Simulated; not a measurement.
```
Os O
1.0
     4.50602    0.00000    0.00000
     0.00000    4.50602    0.00000
     0.00000    0.00000    3.20873
Os O
2 4
Direct
  0.00000 0.00000 0.00000
  0.50000 0.50000 0.50000
  0.30823 0.30823 0.00000
  0.19177 0.80823 0.50000
  0.69177 0.69177 0.00000
  0.80823 0.19177 0.50000
```

Space group P4₂/mnm (the run itself found Cmmm); started from the OsO2 prototype; the program warned that a starting moment wasn't kept; spin-polarised, but the moments vanished.

Method: DFT PBE, scalar-relativistic, plane waves, PAW.

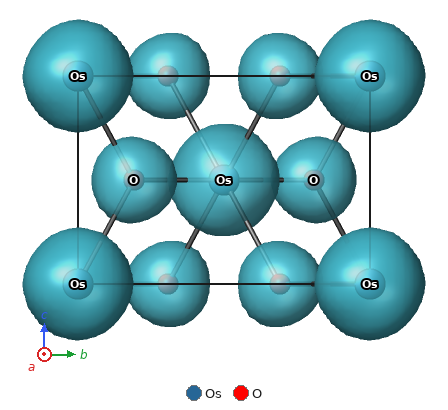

OsO2. Isosurface of the valence charge density (pseudo) at 1.5 e/Å³ (cyan), seen along the a axis. Sticks mark near contacts.

Core electrons are frozen (PAW), and the valence fields are smoothed inside the atomic spheres.

> How is the density connected at this value?

At this value the density breaks into separate islands; it holds about 65 % of the electrons treated as valence (semicore included). It bridges none of the near contacts. It is pinched off along the sampled Os–O (1.96 Å) and Os–O (2.02 Å) contacts. On the grid the lowest density along these lines, outside the cores, is 0.93 e/Å³ (Os–O, 1.96 Å) and 0.81 e/Å³ (Os–O, 2.02 Å).

> Metal or insulator at this level of theory?

It has no gap at the Fermi level in this calculation; for some compounds with open d or f shells that is a failure of the functional, or of the magnetic order tried, and not a property.

Run time: the PBE single point behind this (6 atoms in its input) took 28 s of wall time on 4 threads of Arm Neoverse V1, with a peak memory of 0.69 GiB. Command: `dft run input.yaml --threads 4 --pin off --max-ram 7168MiB --backend cpu --events-out ev --progress --plain --runs-dir out`. The host was shared with other jobs. The program was a development build.
